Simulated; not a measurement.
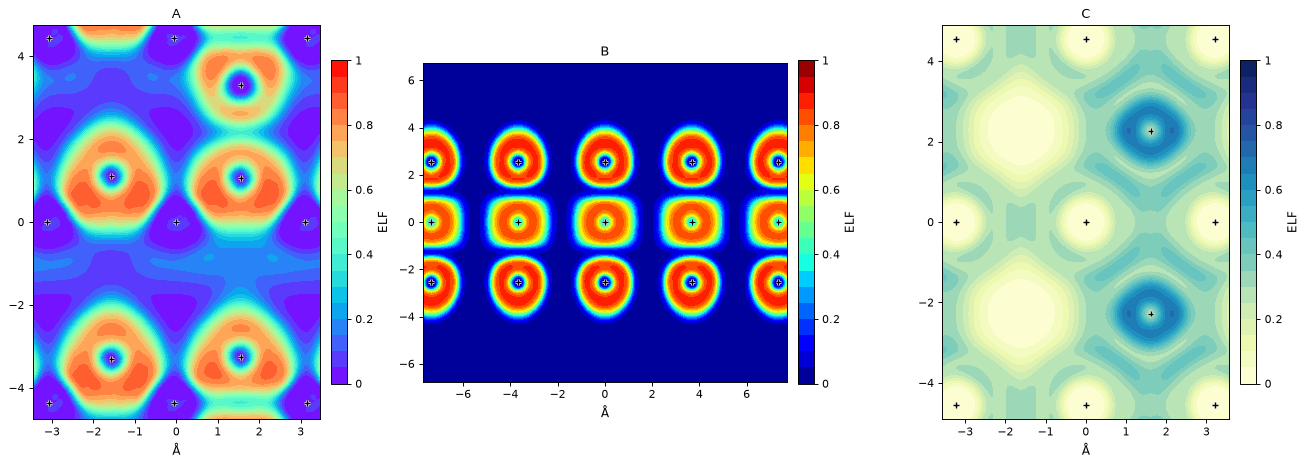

The electron localisation function of 3 systems, each on a plane through atoms (crosses mark nuclei in the plane).

Level of theory: DFT PBE, scalar-relativistic, plane waves, PAW.

System 1: Al$_{8}$BN$_{8}$ (cell with a defect), the (011̄) plane of the calculation cell. Spin-polarised.

```
Al N B
1.0
     0.00000    4.40317   -4.40317
     4.40317    4.40317    0.00000
     4.40317    0.00000   -4.40317
Al N B
8 8 1
Direct
  0.00187 0.99938 0.49938
  0.00447 0.50447 0.48659
  0.49938 0.99938 0.49938
  0.49938 0.50187 0.49938
  0.00447 0.98659 0.00447
  0.00447 0.50447 0.00447
  0.49938 0.99938 0.00187
  0.48659 0.50447 0.00447
  0.13090 0.11910 0.13090
  0.12500 0.62500 0.12500
  0.61910 0.11910 0.13090
  0.61910 0.63090 0.13090
  0.13090 0.11910 0.61910
  0.13090 0.63090 0.61910
  0.62500 0.12500 0.62500
  0.61910 0.63090 0.61910
  0.87500 0.37500 0.87500
```

System 2: Sn$_{2}$Ir, the (101) plane of the conventional cell. Space group Fm-3m; computed without spin polarisation.

System 3: SrO (slab), the (010) plane of the calculation cell, a cut from vacuum to vacuum. 

```cif
data_structure
_symmetry_space_group_name_H-M 'P 1'
_symmetry_Int_Tables_number 1
_cell_length_a 14.6930
_cell_length_b 3.6732
_cell_length_c 19.7921
_cell_angle_alpha 90.000
_cell_angle_beta 90.000
_cell_angle_gamma 90.000
_cell_volume 1068.20
loop_
_atom_site_label
_atom_site_type_symbol
_atom_site_fract_x
_atom_site_fract_y
_atom_site_fract_z
_atom_site_occupancy
O1 O 0.00000 0.00000 0.07579 1
O2 O 0.12500 0.50000 0.20464 1
Sr1 Sr 0.00000 0.00000 0.20413 1
Sr2 Sr 0.12500 0.50000 0.07579 1
O3 O 0.25000 0.00000 0.07579 1
O4 O 0.37500 0.50000 0.20464 1
Sr3 Sr 0.25000 0.00000 0.20413 1
Sr4 Sr 0.37500 0.50000 0.07579 1
O5 O 0.50000 0.00000 0.07579 1
O6 O 0.62500 0.50000 0.20464 1
Sr5 Sr 0.50000 0.00000 0.20413 1
Sr6 Sr 0.62500 0.50000 0.07579 1
O7 O 0.75000 0.00000 0.07579 1
O8 O 0.87500 0.50000 0.20464 1
Sr7 Sr 0.75000 0.00000 0.20413 1
Sr8 Sr 0.87500 0.50000 0.07579 1
O9 O 0.00000 0.00000 0.33114 1
Sr9 Sr 0.12500 0.50000 0.33363 1
O10 O 0.25000 0.00000 0.33114 1
Sr10 Sr 0.37500 0.50000 0.33363 1
O11 O 0.50000 0.00000 0.33114 1
Sr11 Sr 0.62500 0.50000 0.33363 1
O12 O 0.75000 0.00000 0.33114 1
Sr12 Sr 0.87500 0.50000 0.33363 1
```

**Which map belongs to which system?**

Panel A is system 1, Al$_{8}$BN$_{8}$: the plane holds Al, N and B. Al–N (1.84 Å): the ELF peaks at about 0.90 in the valence shell of N, 0.7 Å from its nucleus, and is about 0.85 at the midpoint. Panel B is system 3, SrO: the plane holds O and Sr. Panel C is system 2, Sn$_{2}$Ir: the plane holds Sn and Ir. Sn–Ir (2.79 Å): the ELF is about 0.40 at the midpoint.

Wall-clock times: PBE single point (3 atoms), 6.1 s on one thread; PBE relaxation (2 runs, 17 to 24 atoms), 36 s to 2.6 min each on 4 threads. They ran on Arm Neoverse V1 or Arm Neoverse V2. Launch command of the longest: `dft run input.yaml --threads 4 --pin off --max-ram 9216MiB --backend cpu --events-out ev --progress --plain --runs-dir out`. The times give a sense of scale, and aren't a controlled comparison. The hosts were shared, so the times are rough. The program was a development build.
